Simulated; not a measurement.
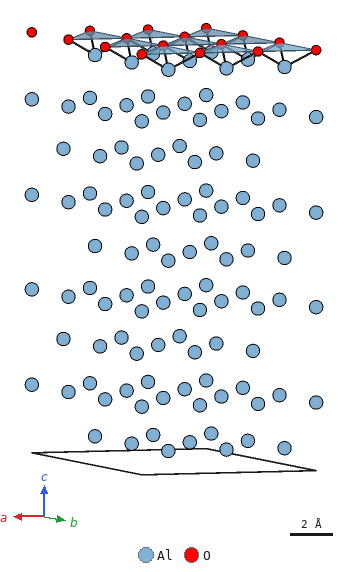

This is the input geometry for a constrained relaxation of a slab of composition Al₉O (cut from the P6_3/mmc phase). A polyhedral model of the 3 × 3 repeat of the cell, outlined in the plane, without the vacuum, seen from a free direction.

Case: O put at a hollow Al-Al-Al site. The slab is the (0 0 1) face of Al with O on it. 4 atoms are held fixed.

All numbers below come from an electronic-structure code, DFT PBEsol, scalar-relativistic, plane waves, PAW.

Input file:
```yaml
crystal:
  lattice:
    - [2.8362844918, 0.0, 0.0]
    - [-1.4181422459, 2.4562944222, 0.0]
    - [0.0, 0.0, 37.6442989108]
  atoms:
    - { symbol: Al, position: [0.3333333333, 0.6666666667, 0.2257978033] }
    - { symbol: Al, position: [0.0, 0.0, 0.2877072406] }
    - { symbol: Al, position: [0.6666666667, 0.3333333333, 0.3496166779] }
    - { symbol: Al, position: [0.0, 0.0, 0.4115261153] }
    - { symbol: Al, position: [0.3333333333, 0.6666666667, 0.4729161237] }
    - { symbol: Al, position: [0.0, 0.0, 0.5342805556] }
    - { symbol: Al, position: [0.6666666667, 0.3333333333, 0.5966221375] }
    - { symbol: Al, position: [0.0, 0.0, 0.6583877038] }
    - { symbol: Al, position: [0.3333333333, 0.6666666667, 0.7209215701] }
    - { symbol: O, position: [0.0, 0.0, 0.7453608617] }
basis:
  ecutwfc: 420
kpoints:
  mp_grid: { grid: [12, 12, 1] }
hamiltonian:
  xc: pbesol
scf:
  occupations: { method: gaussian, width: 0.1 }
output:
  forces: true
  eigenvalues: true
  write_density: true
  write_potential: true
  elf: true
  volumetric_format: npy
relax:
  adjacent_minimum: "off"
  f_tol: 0.03
  max_steps: 70
  constraints: [{ sites: [0, 1, 2, 3] }]
efield:
  axis: 3
  dipole_correction: true
  ramp_width: 0.04
```

Run as
```bash
dft run input.yaml --threads 1 --pin off --max-ram 2560MiB --backend cpu --events-out ev --progress --plain --runs-dir out
```

> Predict the outcome.

The energy falls by 0.256 eV per cell of the calculation in 4 geometry steps. Largest force component left free by the constraints: 2.8 eV/Å at the start, 0.0041 eV/Å at the end. The atom that moves furthest is O10 (0.15 Å along the normal (−c)). Largest moves by element: O 0.15 Å, Al 0.03 Å. The cell stays as it was. Some distances before and after: Al9–O10 1.878 → 1.797 Å. Bond angles that change, for instance: O10–Al9–O10 98.1° → 104.2°, Al9–O10–Al9 98.1° → 104.2°.

History of the run:

```csv
step,"E − E(0), meV/atom","largest force component, eV/Å"
0,0.00,2.8228
1,-19.14,1.4380
2,-25.40,0.1256
3,-25.56,0.0691
4,-25.61,0.0041
```

The end point in the same view:

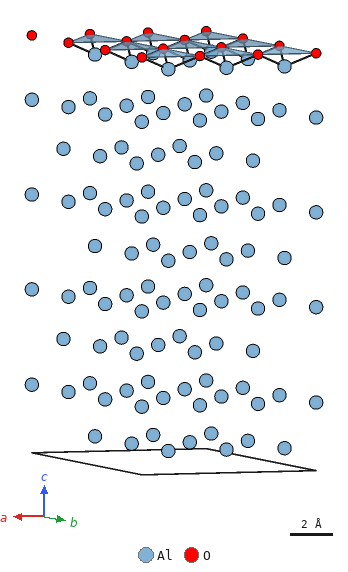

Limits of the set-up: the cell has an odd number of electrons but was run without spin polarisation; the periodic images lie only 2.8 Å apart, so the values are limited by the cell's size.

Time and hardware: the PBEsol relaxation behind this (10 atoms in its input) took 41 s of wall time on one thread of Intel Xeon 6975P-C (Granite Rapids), with a peak memory of 0.53 GiB. The host was shared, and the program was a development build.
